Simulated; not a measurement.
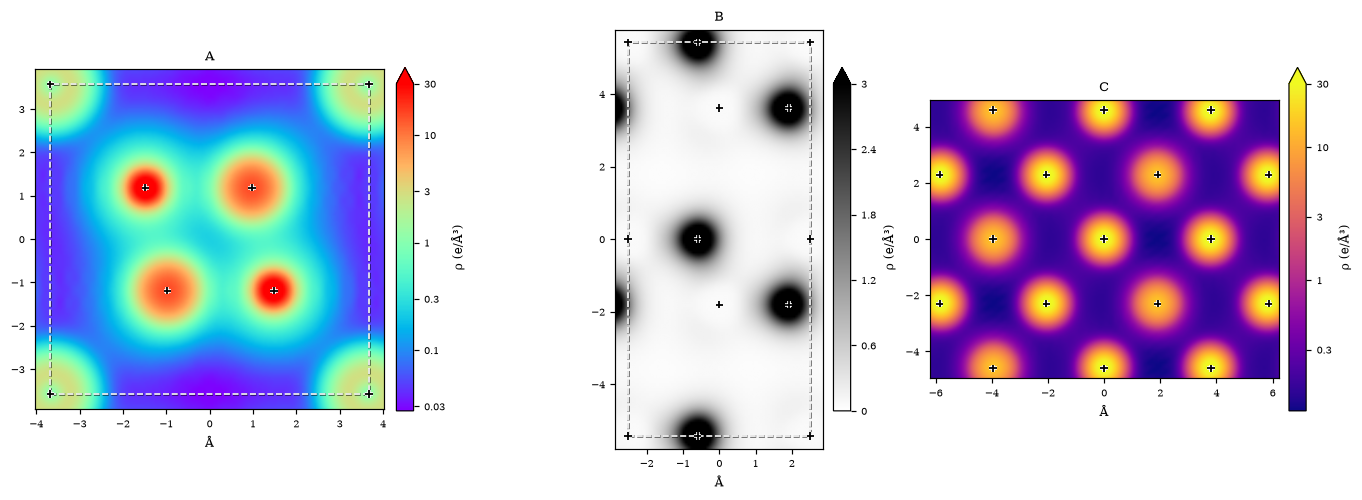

The valence charge density (pseudo) of 3 systems, each on a plane through atoms (crosses mark nuclei in the plane).

The calculation used DFT PBE, scalar-relativistic, plane waves, PAW.

System 1: SrGe$_{2}$Rh$_{2}$, the (110) plane of the conventional cell. Space group P-3m1; started from the YAl2Si2_164 prototype, which need not be the ambient phase; computed without spin polarisation.

```yaml
crystal:
  lattice:
    - [4.12025, 0.00000, 0.00000]
    - [-2.06012, 3.56824, 0.00000]
    - [0.00000, 0.00000, 7.34557]
  atoms:
    - { symbol: Sr, position: [0.00000, 0.00000, 0.00000] }
    - { symbol: Ge, position: [0.33333, 0.66667, 0.70186] }
    - { symbol: Ge, position: [0.66667, 0.33333, 0.29814] }
    - { symbol: Rh, position: [0.33333, 0.66667, 0.36717] }
    - { symbol: Rh, position: [0.66667, 0.33333, 0.63283] }
```

System 2: AlN, the (011) plane of the calculation cell. Space group P6₃mc; a cell that goes back to a database of computed crystals (as listed there, or changed since), not necessarily the ambient phase.

```
Al N
1.0
     0.00000    0.00000    5.01804
    -3.13021   -5.42168    0.00000
     6.26042    0.00000    0.00000
Al N
8 8
Direct
  0.49923 0.33333 0.16667
  0.49923 0.33333 0.66667
  0.49923 0.83333 0.16667
  0.49923 0.83333 0.66667
  0.99923 0.16667 0.83333
  0.99923 0.16667 0.33333
  0.99923 0.66667 0.83333
  0.99923 0.66667 0.33333
  0.88077 0.33333 0.16667
  0.88077 0.33333 0.66667
  0.88077 0.83333 0.16667
  0.88077 0.83333 0.66667
  0.38077 0.16667 0.83333
  0.38077 0.16667 0.33333
  0.38077 0.66667 0.83333
  0.38077 0.66667 0.33333
```

System 3: Hf$_{2}$Au, the (110) plane of the conventional cell. Space group I4/mmm; computed without spin polarisation.

```
CELL_PARAMETERS angstrom
3.25195 0.00000 0.00000
0.00000 3.25195 0.00000
0.00000 0.00000 11.71885
ATOMIC_POSITIONS crystal
Hf 0.00000 0.00000 0.33762
Hf 0.50000 0.50000 0.83762
Hf 0.50000 0.50000 0.16238
Hf 0.00000 0.00000 0.66238
Au 0.00000 0.00000 0.00000
Au 0.50000 0.50000 0.50000
```

Match each panel to its system.

Panel A is system 1, SrGe$_{2}$Rh$_{2}$: the plane holds Sr, Ge and Rh. Ge–Rh (2.43 Å): ρ is about 0.54 e/Å³ halfway. Panel B is system 2, AlN: the plane holds Al and N. Al–N (1.91 Å): ρ at the midpoint is about 0.66 e/Å³. Panel C is system 3, Hf$_{2}$Au: the plane holds Hf and Au. Hf–Au (2.98 Å): ρ at the midpoint is about 0.24 e/Å³.

Wall times: PBE single point (16 atoms), 3.3 s on 4 threads; PBE cell relaxation (2 runs, 3 to 5 atoms), 1.9 to 5.2 min each on 1 to 2 threads. They ran on Arm Neoverse V1. Launch command of the longest: `dft run input.yaml --threads 2 --pin off --max-ram 5120MiB --backend cpu --events-out ev --progress --plain --runs-dir out`. The times give a sense of scale, and aren't a controlled comparison. The hosts were shared, so the times are rough. The program was a development build.
